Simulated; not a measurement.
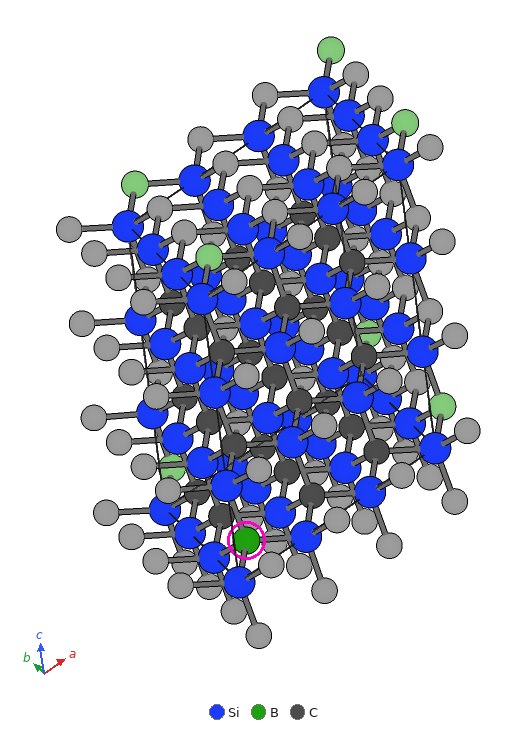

The crystal in a ball-and-stick representation, seen slightly off an axis. The parallelepiped is the simulation cell. Atoms of adjacent cells appear where they bond to atoms in the box, in fainter colours.

Unit-cell dimensions: a = 9.24 Å, b = 9.24 Å, c = 9.24 Å, α = 60.00°, β = 60.00°, γ = 60.00°.

Bonding distances used: B–Si up to 2.26 Å, C–Si up to 2.17 Å (cut-off distances).

The composition is Si$_{27}$BC$_{26}$.

**What are the crystal system and the lattice centring?**

Face-centred cubic.

**What is the environment of the ringed atom?**

It is the only boron atom in the cell, bonded to four Si in a tetrahedral arrangement at about 1.9 Å.

**What is the coordination of C?**

Four Si in a tetrahedral arrangement at about 1.9 Å.

**What kind of network do the bonds form?**

The bonds build a three-dimensional framework.

**Coordination numbers?**

Numbers of bonded neighbours, as drawn: Si 4.

Its origin is a structure as deposited in the Crystallography Open Database, repeated into a supercell with a point defect put in. The atoms were relaxed in a fixed cell with DFT, PBE, plane-wave PAW, scalar-relativistic.

At this level of theory the cell isn't at rest (compressed, at 5 GPa), so its distances can differ from those at equilibrium, the more so the softer the solid.

Time and hardware: the run behind this (54 atoms in its input) took 6.3 min (wall time) on one thread of Arm Neoverse V1, with a peak memory of 1.6 GiB. Command: `dft run input.yaml --threads 1 --pin off --max-ram 3072MiB --backend cpu --events-out ev --progress --plain --runs-dir out`. The host was shared, and the program was a development build.
